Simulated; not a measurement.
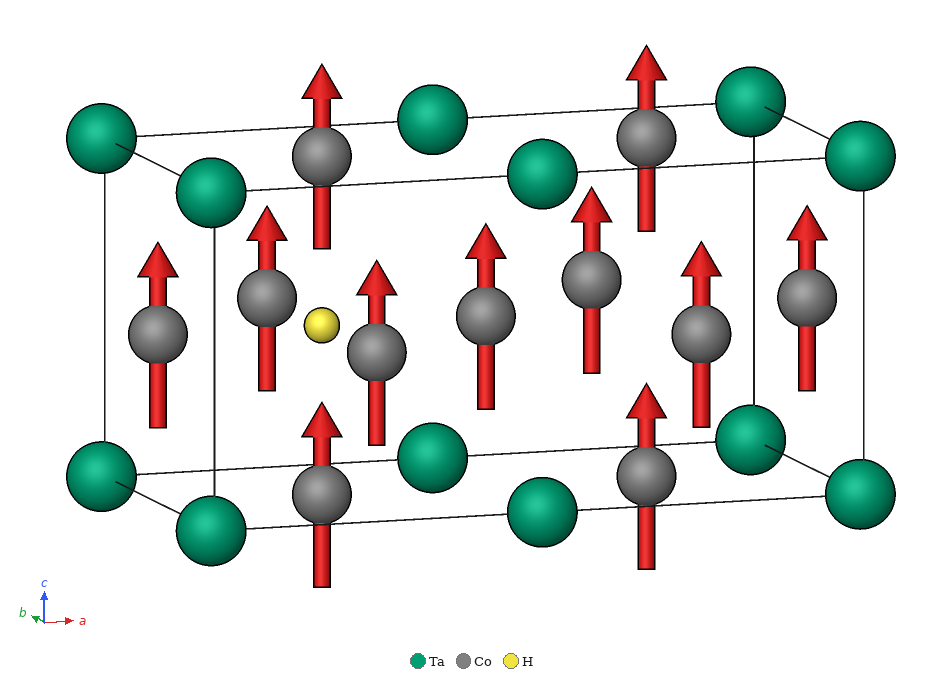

This spheres-only model is shown slightly off an axis. The lines enclose the simulation cell; boundary atoms appear with their images. Arrows are the site magnetic moments above 0.25 μB (those induced on non-metal atoms are left out); longer means larger, and red and blue are up and down (without spin-orbit coupling the axis itself is arbitrary).

This is the state reached for Ta2Co6H. Method: DFT PBE, scalar-relativistic, plane waves, PAW; E_cut = 420 eV, 4×8×8 k-mesh, Gaussian smearing of 0.1 eV, collinear spins.

Q: Characterise the magnetic order.

A: Parallel main moments (within this cell). Site moments: 6 Co +0.3 μB. The net spin moment of the whole cell is 1.6 μB, including what lies between the atoms and on sites without an arrow.

Its origin is a structure based on an entry of the Crystallography Open Database. It is drawn as it came out of a relaxation with the program, DFT PBE, scalar-relativistic, plane waves, PAW.

Timing: the PBE cell relaxation behind this (9 atoms in its input) took 1.8 min of wall time on 2 threads of Intel Xeon Platinum 8488C (Sapphire Rapids), with a peak memory of 0.91 GiB. The host was shared, and the program was a development build.
